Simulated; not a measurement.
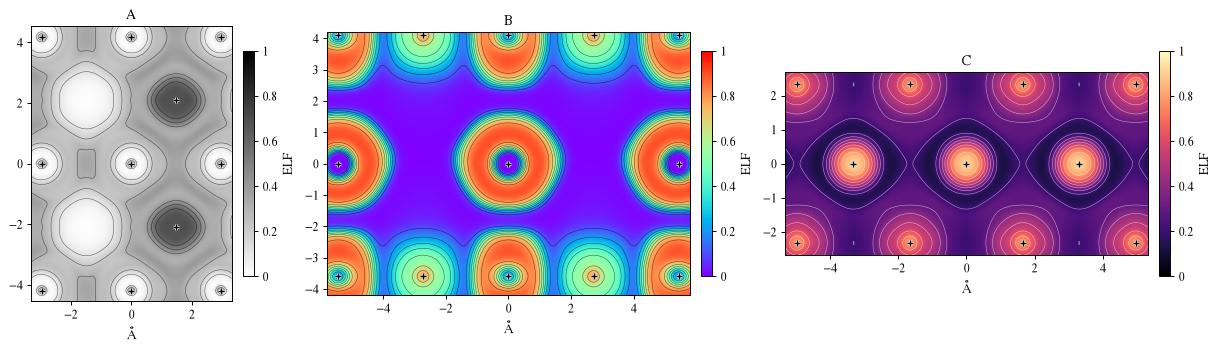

The ELF of 3 systems, each on a plane through atoms (crosses mark nuclei in the plane).

The calculation used DFT PBEsol, scalar-relativistic, plane waves, PAW.

System 1: CsHgCl$_{3}$, the (010) plane of the conventional cell. Space group Amm2; changed on purpose from its base cell (all Cs atoms moved -0.250 Å, as atom 1 along Cartesian [1 -1 0]); computed pressure about −2 GPa in this cell.

```yaml
crystal:
  lattice:
    - [0.00000, 0.00000, -5.44000]
    - [5.44000, 5.44000, 0.00000]
    - [5.44000, -5.44000, 0.00000]
  atoms:
    - { symbol: Cs, position: [0.00000, 0.00000, 0.96750] }
    - { symbol: Cs, position: [0.00000, 0.50000, 0.46750] }
    - { symbol: Hg, position: [0.50000, 0.00000, 0.50000] }
    - { symbol: Hg, position: [0.50000, 0.50000, 0.00000] }
    - { symbol: Cl, position: [0.50000, 0.25000, 0.75000] }
    - { symbol: Cl, position: [0.50000, 0.75000, 0.25000] }
    - { symbol: Cl, position: [0.50000, 0.25000, 0.25000] }
    - { symbol: Cl, position: [0.50000, 0.75000, 0.75000] }
    - { symbol: Cl, position: [0.00000, 0.00000, 0.50000] }
    - { symbol: Cl, position: [0.00000, 0.50000, 0.00000] }
```

System 2: Ga$_{2}$Pt, the (011) plane of the conventional cell. Space group Fm-3m.

```xyz
12
Lattice="5.9194 0.0000 0.0000 0.0000 5.9194 0.0000 0.0000 0.0000 5.9194" Properties=species:S:1:pos:R:3 pbc="T T T"
Ga    1.4799    1.4799    1.4799
Ga    4.4396    4.4396    1.4799
Ga    4.4396    1.4799    4.4396
Ga    1.4799    4.4396    4.4396
Ga    4.4396    1.4799    1.4799
Ga    1.4799    4.4396    1.4799
Ga    1.4799    1.4799    4.4396
Ga    4.4396    4.4396    4.4396
Pt    0.0000    0.0000    0.0000
Pt    2.9597    2.9597    0.0000
Pt    2.9597    0.0000    2.9597
Pt    0.0000    2.9597    2.9597
```

System 3: MnHg, the (11̄0) plane of the conventional cell. Space group P4/mmm; computed pressure about −4 GPa in this cell; spin-polarised.

```yaml
crystal:
  lattice:
    - [3.28800, 0.00000, 0.00000]
    - [0.00000, 3.28800, 0.00000]
    - [0.00000, 0.00000, 3.31300]
  atoms:
    - { symbol: Mn, position: [0.50000, 0.50000, 0.50000] }
    - { symbol: Hg, position: [0.00000, 0.00000, 0.00000] }
```

### Match each panel to its system.

Panel A is system 2, Ga$_{2}$Pt: the plane holds Ga and Pt. Ga–Pt (2.56 Å): the ELF is about 0.40 at the midpoint. Panel B is system 1, CsHgCl$_{3}$: the plane holds Cs, Hg and Cl. Hg–Cl (2.72 Å): the ELF peaks at about 0.80 in the valence shell of Cl, 0.7 Å from its nucleus, and drops to about 0.15 between the two atoms. Panel C is system 3, MnHg: the plane holds Mn and Hg. Mn–Hg (2.85 Å): the ELF is about 0.30 at the midpoint (no shared electron pair shows on this line).

Wall time of the runs: PBEsol cell relaxation (3 atoms), 21 s; PBEsol single point (2 runs, 2 to 5 atoms), 40 s to 2.1 min each. They ran on one thread of Arm Neoverse V1. Launch command: `dft run input.yaml --threads 1 --pin off --max-ram 2560MiB --backend cpu --events-out ev --progress --plain --runs-dir out`. Each time covers all that its run computed. The hosts were shared, and the program was a development build.
